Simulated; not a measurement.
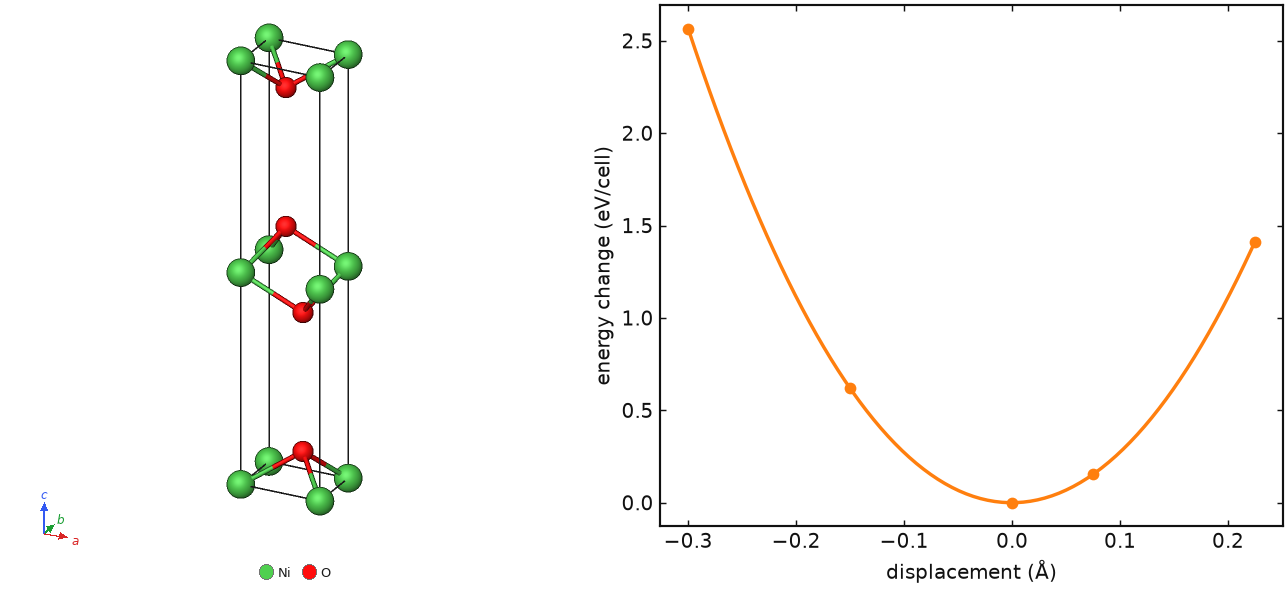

Computed with an electronic-structure code: all atoms of one element of a crystal moved along a line, all else fixed, by plane-wave density functional theory with PAW datasets, free energies less that of the undisturbed cell; scalar-relativistic. Level: PBEsol, no spin polarisation.

| setting | value |
| --- | --- |
| wave cutoff | 420 eV |
| k mesh | 12×12×4 |
| occupations | Gaussian |
| smearing width | 0.05 eV |
| k shift | (0, 0, 0) (mesh steps) |
| start | relaxed |
| moved element | Ni |
| direction | (0, −0.8647, 0.5023) (Cartesian unit vector) |

Structure:
```
CELL_PARAMETERS angstrom
2.78334 0.00000 0.00000
-1.39167 2.41044 0.00000
0.00000 0.00000 10.84305
ATOMIC_POSITIONS crystal
Ni 0.00000 0.00000 0.00000
Ni 0.00000 0.00000 0.50000
O 0.66667 0.33333 0.08609
O 0.66667 0.33333 0.41391
O 0.33333 0.66667 0.91391
O 0.33333 0.66667 0.58609
```

Energy change against displacement for NiO₂, space group P6_3/mmc (No. 194). The cell is drawn beside the plot.

The energy rises on both sides of the starting structure, which is therefore a minimum along this path. The energy change is 2.57 eV/cell at displacement −0.300 Å and 1.41 eV/cell at 0.225 Å; the lowest computed point is at displacement 0.000 Å (0.00 eV/cell).

Limits of the calculation: run without spin, though Ni often carries a moment.

Run times: 5 of the runs behind this (PBEsol single point; inputs of 6 atoms) took 29 s to 2.6 min of wall time each (median 1.8 min), on one thread of Intel Xeon at 2.5 GHz (Skylake/Cascade Lake). Launch command: `dft run input.yaml --threads 1 --pin off --max-ram 2560MiB --backend cpu --events-out ev --progress --plain --runs-dir out`. The hosts were shared, and the program was a development build.
